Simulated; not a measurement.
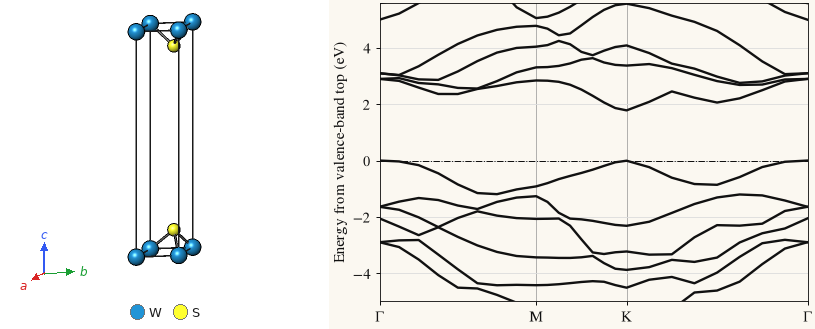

Band structure, beside the structure. Energies are counted from the top of the valence band.

The input:

```yaml
crystal:
  lattice:
    - [3.1835163552, 0.0, 0.0]
    - [-1.5917581776, 2.7570060369, 0.0]
    - [0.0, 0.0, 16.95057789]
  atoms:
    - { symbol: W, position: [0.0, 0.0, 0.0] }
    - { symbol: S, position: [0.3333333333, 0.6666666667, 0.09200051] }
    - { symbol: S, position: [0.3333333333, 0.6666666667, 0.90799949] }
kpoints:
  mp_grid: { grid: [10, 10, 2] }
  band_path:
    path:
      - [0.0, 0.0, 0.0]
      - [0.5, 0.0, 0.0]
      - [0.3333333333, 0.3333333333, 0.0]
      - [0.0, 0.0, 0.0]
      - [0.0, 0.0, 0.5]
      - [0.5, 0.0, 0.5]
      - [0.3333333333, 0.3333333333, 0.5]
      - [0.0, 0.0, 0.5]
    npoints: 8
scf:
  occupations: { method: fermi_dirac, width: 0.05 }
hamiltonian:
  xc: pbesol
  pseudopotentials:
    kind: all_electron
    lapw: { basis_error: 0.002 }
    dirac_shells: { S: ["2p"], W: ["4p", "4d"] }
output:
  forces: true
  stress: true
  eigenvalues: true
```

System: a single 1H layer of WS2, 3 atoms in the cell.

Method: PBEsol, all-electron LAPW, inner shells corrected to Dirac's equation, no spin polarisation, no spin-orbit coupling, 10×10×2 k mesh, Fermi-Dirac smearing of 0.05 eV.

**Metal, semiconductor or insulator, and what is the gap?**

The bands leave a gap. The gap along this path is 1.78 eV, from the valence-band top at Γ to the conduction-band bottom at K; the smallest direct gap, at K, is only slightly larger at 1.78 eV. At K the top valence band lies only 0.01 eV lower.

**What are the direct gaps at K, Γ and M?**

The direct gaps are 1.78 eV at K, 2.90 eV at Γ and 3.76 eV at M.

**How many bands meet at the valence-band top?**

The top valence level at Γ is a single band, not degenerate (spin aside).

**How much do the top valence band and the lowest conduction band disperse along the path?**

The top valence band spans 1.2 eV and the lowest conduction band 1.1 eV.

Spin-orbit coupling is left out, which matters for W. The measured monolayer has a direct gap at K; the cell width and spin-orbit coupling decide how near Γ comes to the top. LDA, GGA and most meta-GGA functionals understate gaps.

Timing: the PBEsol band structure behind this (3 atoms in its input) took 69 s on 2 threads of Intel Xeon at 2.5 GHz (Skylake/Cascade Lake), with a peak memory of 0.49 GiB. The command was `dft run input.yaml --threads 2 --pin off --max-ram 8192MiB --backend cpu --events-out ev --progress --plain --runs-dir out`. The host was shared, so the time is rough. The program was a development build.
